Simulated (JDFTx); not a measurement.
## A series of single points on KF

System: KF (Pm-3m, 2 atoms in the cell).
Method: Kohn-Sham DFT of a periodic cell, PBE, PseudoDojo-SR-PBE-0.5-standard, no spin polarisation (JDFTx 1.7.0 (patched build)).

The 7 runs differ only in the geometry, by an even scaling of the cell at fixed fractional positions. The structure derives from a Materials Project entry.

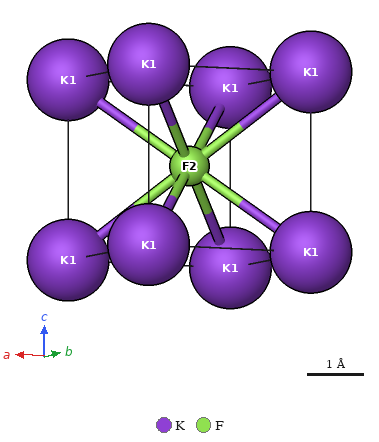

Figure 1. The structure of run 4 (ball-and-stick view of the cell of the calculation, seen at an oblique angle; atoms are numbered from 1 in the order of the input).

## Input of run 4
```
lattice \
    6.1585324025     0.0000000000     0.0000000000 \
    0.0000000000     6.1585324025     0.0000000000 \
    0.0000000000     0.0000000000     6.1585324025
coords-type Lattice
ion K      0.0000000000     0.0000000000     0.0000000000 1
ion F      0.5000000000     0.5000000000     0.5000000000 1

ion-species pseudo/K.upf
ion-species pseudo/F.upf
elec-cutoff 42
elec-ex-corr gga-PBE
kpoint-folding 8 8 8
elec-smearing Fermi 0.0018374661
elec-n-bands 14
electronic-SCF nIterations 100 energyDiffThreshold 1e-08
electronic-minimize nIterations 30 energyDiffThreshold 1e-7
forces-output-coords Cartesian

dump-name run.$VAR
dump End Ecomponents EigStats BandEigs Kpoints Forces Stress ElecDensity Dtot KEdensity
```

Command:
```bash
jdftx -c 1 -i KF.in -o KF.out
```

Lattice vectors (Å) and fractional positions of run 4:
```
   3.258955    0.000000    0.000000
   0.000000    3.258955    0.000000
   0.000000    0.000000    3.258955
K   0.000000  0.000000  0.000000
F   0.500000  0.500000  0.500000
```

Run 3 differs from it as follows:
```diff
-    6.1585324025     0.0000000000     0.0000000000 \
-    0.0000000000     6.1585324025     0.0000000000 \
-    0.0000000000     0.0000000000     6.1585324025
+    6.1171987249     0.0000000000     0.0000000000 \
+    0.0000000000     6.1171987249     0.0000000000 \
+    0.0000000000     0.0000000000     6.1171987249
```

## Results, with one run withheld

| run | volume per atom (Å³) | free energy per atom, from the lowest run given (meV) | pressure (GPa) | gap on the mesh (eV) |
| --- | --- | --- | --- | --- |
| 1 | 16.268 | 6.62 | 2.25 | 6.73 |
| 2 | 16.614 | 2.70 | 1.38 | 6.58 |
| 3 | 16.960 | ? | ? | ? |
| 4 | 17.306 | 0.00 | −0.09 | 6.29 |
| 5 | 17.652 | 1.09 | −0.70 | 6.15 |
| 6 | 17.999 | 3.20 | −1.25 | 6.03 |
| 7 | 18.345 | 6.43 | −1.74 | 5.90 |

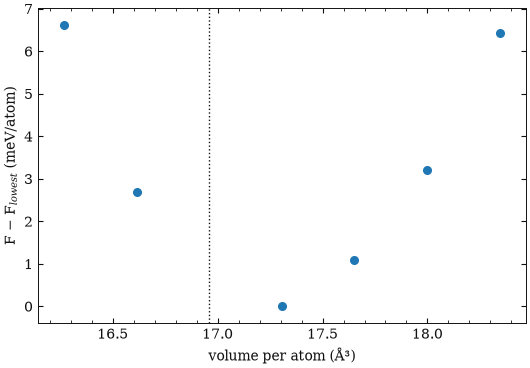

Figure 2. Free energy per atom of the runs given; the dotted line marks run 3.

Fit the runs given and predict run 3.

A cubic polynomial in V^(−2/3) (the Birch–Murnaghan form), fitted to the 6 runs given, misses them by at most 0.08 meV per atom. With x = V^(−2/3) − 0.14928 Å⁻², it reads F = 0.11174 − 200.64 x + 1.7853e+05 x² + 1.2444e+06 x³ (meV per atom). At run 3 it gives 0.55 meV per atom, and the run itself gives 0.56. The slope of the fit gives a pressure −dF/dV of 0.58 GPa there, and the run prints 0.60 GPa. The fit has its minimum at 17.241 Å³ per atom, where V d²F/dV² gives 33.5 GPa: the bulk modulus at this level, since symmetry fixes the shape and the positions. The gap on the mesh goes, without turning, from 6.73 eV in run 1 to 5.90 eV in run 7; run 3 has 6.43 eV. These are gaps of this functional on this mesh, which can miss the band edges; they aren't the measured gap.

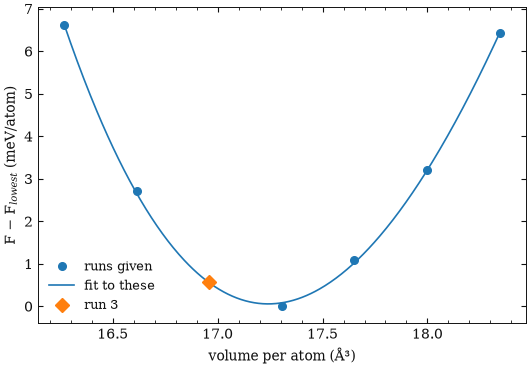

Figure 3. The fit and the withheld run.

## Some lines of the output (run 3)
```
[...]
unit cell volume = 228.906
     Etot =      -52.5279701461091548
        F =      -52.5279701461091548
	HOMO-LUMO gap: +0.236281
	Optical gap  : +0.238031 at state 0 ( [ +0.000000 +0.000000 +0.000000 ] spin 0 )
```

Notes on the run: WARNING: large normalization error in atomic orbital 2s (integral: 0.980832). Points of doubt noted for this run: empty levels loose.

Cost: 7 timed runs behind this (PBE equation of state; inputs of 2 atoms) needed 47 to 63 s of wall time each (median 51 s), on one thread of Arm Neoverse V1. The hosts were shared, so the times are rough.
